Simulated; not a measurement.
The structure in question:

```yaml
crystal:
  lattice:
    - [3.14929, 0.00000, 0.00000]
    - [-1.57464, 2.72736, 0.00000]
    - [0.00000, 0.00000, 12.09389]
  atoms:
    - { symbol: Mo, position: [0.66667, 0.33333, 0.24978] }
    - { symbol: Mo, position: [0.33333, 0.66667, 0.75022] }
    - { symbol: S, position: [0.33333, 0.66667, 0.37926] }
    - { symbol: S, position: [0.66667, 0.33333, 0.87969] }
    - { symbol: S, position: [0.33333, 0.66667, 0.12031] }
    - { symbol: S, position: [0.66667, 0.33333, 0.62074] }
```

> Describe what this structure looks like.

Its composition is MoS2. Strictly the space group is P-3m1 (No. 164, within 0.01 Å). It is a distorted form of a primitive hexagonal structure, space group P6_3/mmc (No. 194) within 0.25 Å: 2H molybdenite (MoS₂) type. Atoms per cell: 6 (2 Mo, 4 S). Mo is linked to six S in a trigonal prismatic arrangement at 2.40 Å. S bonds to three Mo in a trigonal pyramidal arrangement at 2.40 Å. Some metal-metal contacts may not be counted. The contacts within bonding distance build MoS2 layers parallel to (001).

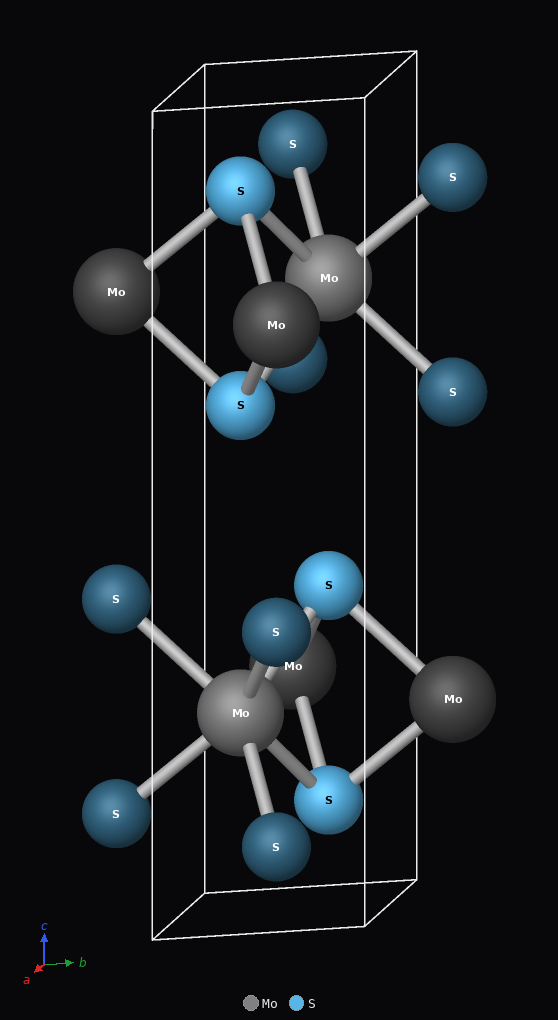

Figure: ball-and-stick view slightly off an axis. The box is the unit cell; atoms on or close to its faces, edges and corners are drawn wherever they repeat. The first bonded neighbours in the surrounding cells are also shown, in fainter colours. Colours: molybdenum grey, sulfur blue.

Starting structure: a structure listed in the Materials Project. Earlier steps of the study may have refined or changed the cell and positions. The program was used for an electronic-structure calculation on it.

Run time: a run of the calculation behind this (6 atoms in its input, 2 SCF iterations) needed 19 s (wall time) on one thread of Arm Neoverse V2, with a peak memory of 0.44 GiB. Command: `dft run input.yaml --threads 1 --pin off --max-ram 2560MiB --backend cpu --events-out ev --progress --plain --runs-dir out`. The host was shared with other jobs. The program was a development build.
